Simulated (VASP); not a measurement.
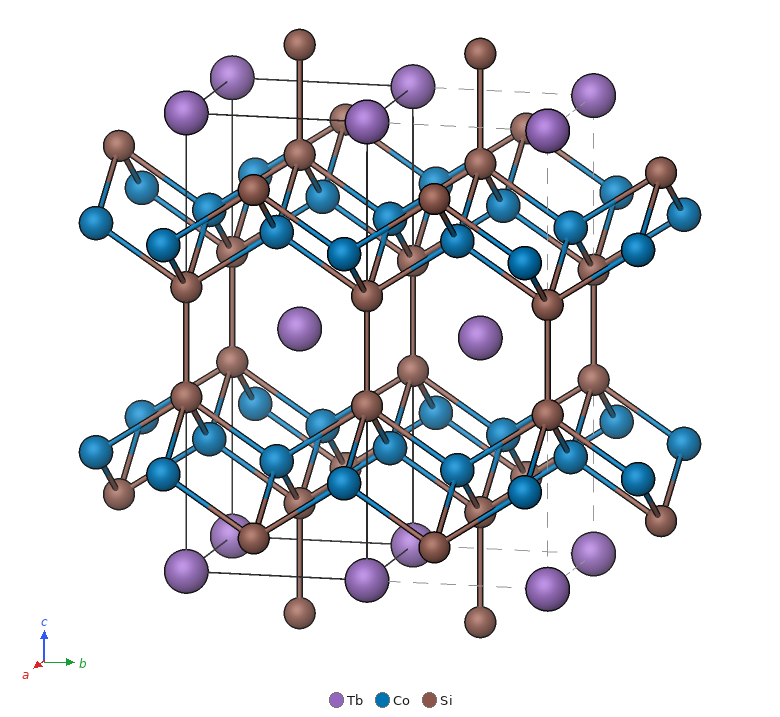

TbCo₂Si₂ (space group I4/mmm, No. 139): an entry of the Crystallography Open Database, as set up for an electronic-structure calculation.

Bonds are taken as Co–Si below 2.6 Å and Si–Si below 2.6 Å; Tb is left out of the net, as the electropositive filling of the structure. The graph is simplified in the usual way: terminal and isolated atoms are pruned, two-connected atoms become edges.

Q: What kind of net remains, and which atoms are its nodes?

A: A binodal (4,5)-connected, three-periodic net: Co is a 4-connected node; Si is a 5-connected node, in the ratio 1:1.

Q: Does the net have a name?

A: It is the tcs net, known from the Cr-Si framework of the ThCr2Si2 type with its Si-Si bonds.

Q: Is the net interpenetrated?

A: It is a single net, without interpenetration.

Q: How many nodes does the smallest cycle have?

A: Four.

The PBE single point behind this (5 atoms in its input) needed 98 min of wall time on one MPI rank of Intel Xeon Platinum 8375C (Ice Lake). Launch command: `mpirun -np 1 vasp_std > vasp.out`. The host was shared with other jobs, which can slow a run.
